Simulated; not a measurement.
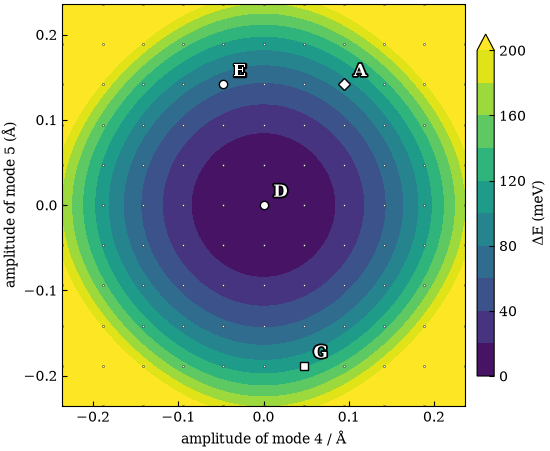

Al₃Cu (Pm-3m, No. 221; 4 atoms in the cell). 
- The energy is mapped over two normal modes frozen in (zone-centre modes of the 4-atom cell of this scan).
- First axis: amplitude of mode 4 (113 cm⁻¹), largest displacement. Second axis: amplitude of mode 5 (113 cm⁻¹), largest displacement.
- Nothing is relaxed (the cell and all other modes fixed).
- Grid: 11 × 11 points; 21 points were computed and 100 follow by symmetry.
- Points are written as (first, second).
- All energies are given in meV per cell relative to the lowest grid point.
- Level of theory: DFT LDA, scalar-relativistic, plane waves, PAW. Settings: cutoff 520 eV, k-mesh 10×10×10, gaussian smearing 0.15 eV, no spin polarisation.

In the figure: filled contours, dots at the grid points, one colour for all values above the top of the scale, lettered points. Between grid points the surface is interpolated.

Question: Is G the lowest point of the computed grid?

Answer: No. G lies 117 meV above the lowest grid point, which is at (0.000 Å, 0.000 Å).

Question: What kind of point is each of A, D, E, G: minimum, saddle, maximum or slope?

Answer: A: on a slope; D: minimum; E: on a slope; G: on a slope. (In these two coordinates alone; a stationary point may lie a little off the grid point.)

Question: Rank the lettered points by energy, lowest first.

Answer: D (0 meV), E (66 meV), A (90 meV), G (117 meV).

PAW datasets: the set soft_1.

The run behind this (4 atoms in its input) took 12 min of wall time on 2 threads of Arm Neoverse N1. Launch command: `dft run input.yaml --threads 2 --pin off --max-ram 4096MiB --backend cpu --events-out ev --progress --plain --runs-dir out`. The host was shared, so the time is rough. The program was a development build.
